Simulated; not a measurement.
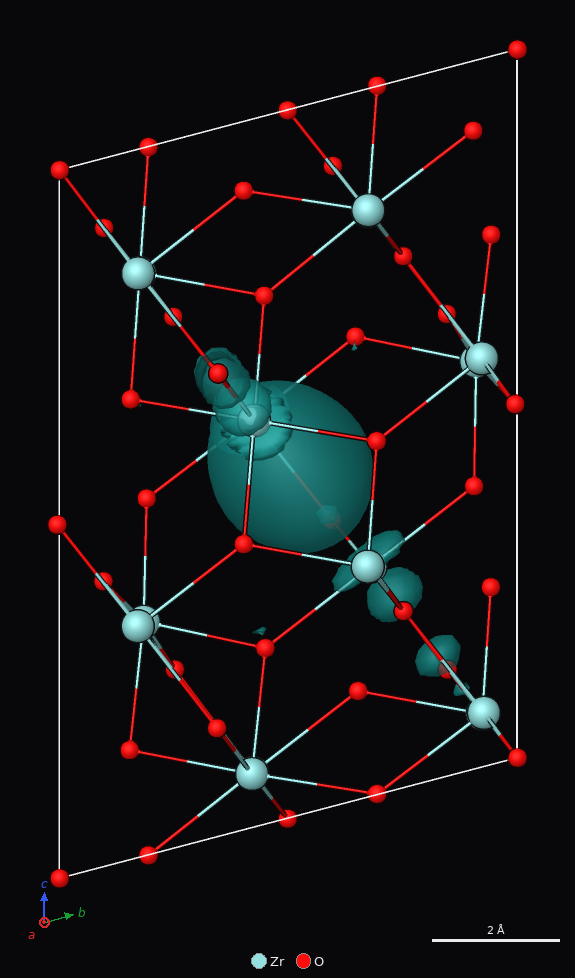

The picture shows: An oxygen vacancy in ZrO2 (48-site supercell, relaxed). Density of the Kohn–Sham states between −0.76 and −0.34 eV from the Fermi level (set midway between the highest filled and lowest empty level), scaled to one electron: teal surface at 0.02 1/Å³, in the supercell (defect at the centre) seen along the a axis.

Host space group P4_2/mnm; k mesh 2×2×1, Gaussian smearing of 0.05 eV; spin-polarised. The host cell comes from a database of computed structures, not from a measurement. Periodic copies of the defect are only 7.6 Å apart, so its states may overlap. The defect started at one place with small seeded moments; other sites and spin states weren't tried.

Computed with DFT PBE, scalar-relativistic, plane waves, PAW.

Core electrons are frozen (PAW), so the fields are smoothed inside the atomic spheres.

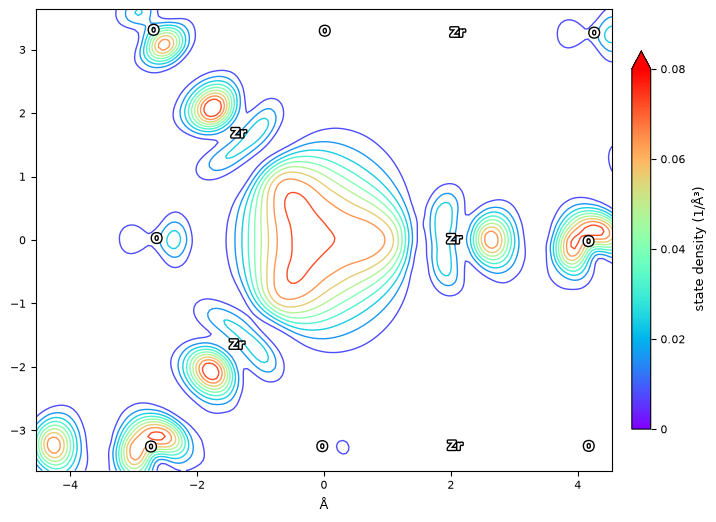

The same field as a map on a plane through the defect site (centre) and two of its neighbours; periodic copies of the defect may show near the edges.

> Is this a localised defect state, and where does it sit?

The summed density of these states has much of its density in the empty site itself. Atomic cells share that density out among the neighbours: about 60 % lies on the three atoms within 2.2 Å of the site, out of 47. The largest shares are on one Zr atom 2.0 Å from the site (20 %) and two Zr atoms 2.1 Å from the site (40 % together).
- Projected on a minimal set of atomic orbitals, a measure other than the cells, its character is Zr 4d (55 %), Zr 5s (25 %) and O 2p (15 %).
- The window holds 2 spin-orbitals, filled.
- The perfect supercell's gap on this k mesh is 3.6 eV (semilocal functionals narrow gaps, and a coarse mesh can miss the band edges).

Timing: 4 timed runs behind this (inputs of 47 to 48 atoms) took 2.6 to 83 s of wall time each, on 4 threads of AMD EPYC 9R45 (Zen 5). Launch command: `dft run input.yaml --threads 4 --pin off --max-ram 10240MiB --backend cpu --events-out ev --progress --plain --runs-dir out`. The machines were shared, so the times are rough. The program was a development build.
